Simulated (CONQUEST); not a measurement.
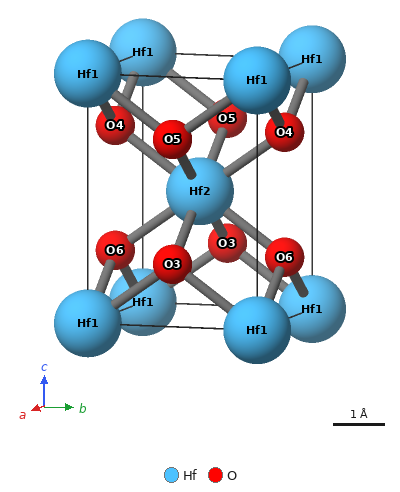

**Figure 1.** The structure (ball-and-stick view of the cell of the calculation, seen slightly off an axis; atoms are numbered from 1 in the order of the input).

## Single-point calculation at one volume of an equation of state, with input and output: HfO2

- system: HfO2 (Fm-3m, 6 atoms in the cell)
- method: Kohn-Sham DFT of a periodic cell, PBE, PseudoDojo NC LDA, no spin polarisation (CONQUEST 1.3)

The structure derives from an entry of the Crystallography Open Database. It belongs to a series of runs on one base structure; here: volume scaled by 0.94.

## Input file
```
IO.Title HfO2
IO.Coordinates coords.dat
IO.FractionalAtomicCoords T
IO.Iprint 2
IO.Iprint_init 1
General.NumberOfSpecies 2
General.PseudopotentialType hamann
General.FunctionalType 101
General.DifferentFunctional T
AtomMove.TypeOfRun static
AtomMove.FullStress T
Grid.PointsAlongX 60
Grid.PointsAlongY 60
Grid.PointsAlongZ 72
DM.SolutionMethod diagon
Diag.MPMesh T
Diag.GammaCentred T
Diag.MPMeshX 7
Diag.MPMeshY 7
Diag.MPMeshZ 5
Diag.kT 0.00099223
minE.SCTolerance 1e-6
SC.MaxIters 100
IO.AtomChargeOutput T
General.PartitionMethod Hilbert
%block ChemicalSpeciesLabel
1 178.490 Hf
2 16.000 O
%endblock
```

Machine: 1 thread of AMD EPYC (Zen 5), 16 GiB of memory available, shared host.

Run as:
```bash
Conquest
```

## Output
```
Simulation cell dimensions:     6.6953 a0 x     6.6953 a0 x     9.4686 a0

      Atomic coordinates (a0)
         Atom         X         Y         Z  Species
            1    0.0000    0.0000    0.0000        1
            2    3.3477    3.3477    4.7343        1
            3    0.0000    3.3477    2.3672        2
            4    3.3477    0.0000    7.1015        2
            5    0.0000    3.3477    7.1015        2
            6    3.3477    0.0000    2.3672        2

         Monkhorst-Pack mesh:   7 x   7 x   5 gamma-centred
        This calculation includes non-local pseudopotentials,
         with a maximum core radius of      8.18838327

    Job title: HfO2
    Job to be run: static calculation

    Ground state search:
      Support functions represented with PAO basis
      1:1 PAO to SF mapping
      Non-spin-polarised electrons
      Solving for the K matrix using diagonalisation
      Using Fermi-Dirac smearing

    Integration grid size:     60 x   60 x   72

    Integration grid spacing:  0.112 a0 x 0.112 a0 x 0.132 a0

    Number of species:  2
    --------------------------------------------------------
    |   #  mass (au)  Charge (e)  SF Rad (a0)  NSF  Label  |
    --------------------------------------------------------
    |   1    178.490      12.000        8.417   10  Hf     |
    |   2     16.000       6.000        4.997    4  O      |
    --------------------------------------------------------
          SCF tolerance:                 0.00000100
          SCF iterations:               100

    The functional used will be GGA PBE96

           radial cut-off to be used is taken to be max PAO cut-off radius for this species:    8.188383

           greatest ang. mom. for making density from PAOs:  2

           radial cut-off to be used is taken to be max PAO cut-off radius for this species:    4.856058

           greatest ang. mom. for making density from PAOs:  1
    Minimum blocs/proc is     4050. Maximum blocs/proc is     4050
    set_atom_dens: In set_atomic_density, electrons :      48.000000000000
 matrix_size & matrix_size_padH =           36          36

    Screened ion int: energy:    -126.627108165082 Ha

    new_SC_potl: Starting.  Tolerance:  0.10000E-05

    PulayMixSC: Starting Pulay mixing, A_up =  0.500 A_dn =  0.500
    PulayMixSC: Spin non-polarised calculation.
          Harris-Foulkes Energy            :      -180.189438797268849 Ha
          (TS=0 as O(N) or entropic contribution is negligible)
          DFT Total Energy                 :      -179.195092653821035 Ha
          Total number of electrons        :        48.000000000006807
    PulayMixSC: Pulay iteration     1 residual:              0.10345E-01
          Harris-Foulkes Energy            :      -179.769155594350423 Ha
          (TS=0 as O(N) or entropic contribution is negligible)
          DFT Total Energy                 :      -179.702369548028031 Ha
          Total number of electrons        :        48.000004551660666
    PulayMixSC: Pulay iteration     2 residual:              0.28759E-02
          Harris-Foulkes Energy            :      -179.748751953767908 Ha
          (TS=0 as O(N) or entropic contribution is negligible)
          DFT Total Energy                 :      -179.746173586518893 Ha
          Total number of electrons        :        48.000008155986457
    PulayMixSC: Pulay iteration     3 residual:              0.62154E-03
          Harris-Foulkes Energy            :      -179.749279499089369 Ha
          (TS=0 as O(N) or entropic contribution is negligible)
          DFT Total Energy                 :      -179.745183711922067 Ha
          Total number of electrons        :        48.000012619330455
    PulayMixSC: Pulay iteration     4 residual:              0.65995E-03
          Harris-Foulkes Energy            :      -179.747896769777867 Ha
          (TS=0 as O(N) or entropic contribution is negligible)
          DFT Total Energy                 :      -179.747895411841171 Ha
          Total number of electrons        :        48.000012834218630
    PulayMixSC: Pulay iteration     5 residual:              0.11163E-04
          Harris-Foulkes Energy            :      -179.747896349560790 Ha
          (TS=0 as O(N) or entropic contribution is negligible)
          DFT Total Energy                 :      -179.747896185306956 Ha
          Total number of electrons        :        48.000012836703640
    PulayMixSC: Pulay iteration     6 residual:              0.37799E-05
          Harris-Foulkes Energy            :      -179.747896291582805 Ha
          (TS=0 as O(N) or entropic contribution is negligible)
          DFT Total Energy                 :      -179.747896290256193 Ha
          Total number of electrons        :        48.000012841512465
    PulayMixSC: Pulay iteration     7 residual:              0.31452E-06
    PulayMixSC: Reached SCF tolerance of  0.31452E-06 after      7 iterations
      | Number of electrons      =        48.000013
      |* band energy as 2Tr[K.H] =       -42.452363821992215 Ha
      |  screened ion-ion energy =      -126.627108165081665 Ha
      |  Ha correction           =        -2.456743999904495 Ha
      |  XC correction           =        -8.211712123346663 Ha
      |* Harris-Foulkes energy   =      -179.747896291582805 Ha
      |* DFT total energy        =      -179.747896290256193 Ha
      |  estimated accuracy      =        -0.000000001326612 Ha

    force: Forces on atoms (Ha/a0)
    force:  Atom   X              Y              Z
    force:     1   0.0000000000   0.0000000000  -0.0000000000
    force:     2  -0.0000000000  -0.0000000000   0.0000000000
    force:     3   0.0000000000   0.0000000000  -0.0000000000
    force:     4  -0.0000000000   0.0000000000  -0.0000000000
    force:     5   0.0000000000   0.0000000000  -0.0000000000
    force:     6   0.0000000000   0.0000000000  -0.0000000000

    force: Maximum force :        0.00000000(Ha/a0) on atom         1 in z direction
    force: Force Residual:        0.00000000 Ha/a0
    force: Total stress:         -7.01851525     0.00000000     0.00000000 GPa
                             0.00000000    -7.01851525     0.00000000
                             0.00000000     0.00000000    -7.11840741
    force: Average pressure:      7.05181264 GPa

    force: Finished force
    get_E_and_F: Change in energy during last step of electronic optimisation:  0.57978E-07

    BIBLIOGRAPHY: Please consider citing the following references in the conquest.bib file

    CONQUEST:         Bowler2002pt, Miyazaki2004, Nakata2020
    Basis:            Bowler2019
    DM:               Bowler:2006xr
    Pseudopotentials: Hamann2013, Bowler2019
    XC functional:    Perdew1996

    Warnings written to file Conquest_warnings; please check
```

## Key numbers

| quantity | value |
| --- | --- |
| outcome | converged |
| space group (tolerance 0.01 Å) | Fm-3m (225) |
| electrons treated | 48 |
| free energy | −4891.1894 eV |
| Fermi energy | −4.658 eV |
| gap on the k-point mesh | 2.72 eV |
| pressure | 7.05 GPa |
| largest force (length of the vector) | under 0.001 eV/Å |
| wall time | 33 s |
| peak memory | 1.3 GiB |

## Remarks

Settings noted for this run: volume scaled by 0.94. Further notes kept with the run: read_and_write: Functional in input file differs to pseudopotential but proceeding: 101 -1012. Points of doubt noted for this run: potential of other functional; small atomic basis. Spin–orbit coupling is left out, which matters for Hf. The cell is under a pressure of 7.1 GPa at this level, so it is not at its volume of zero pressure.
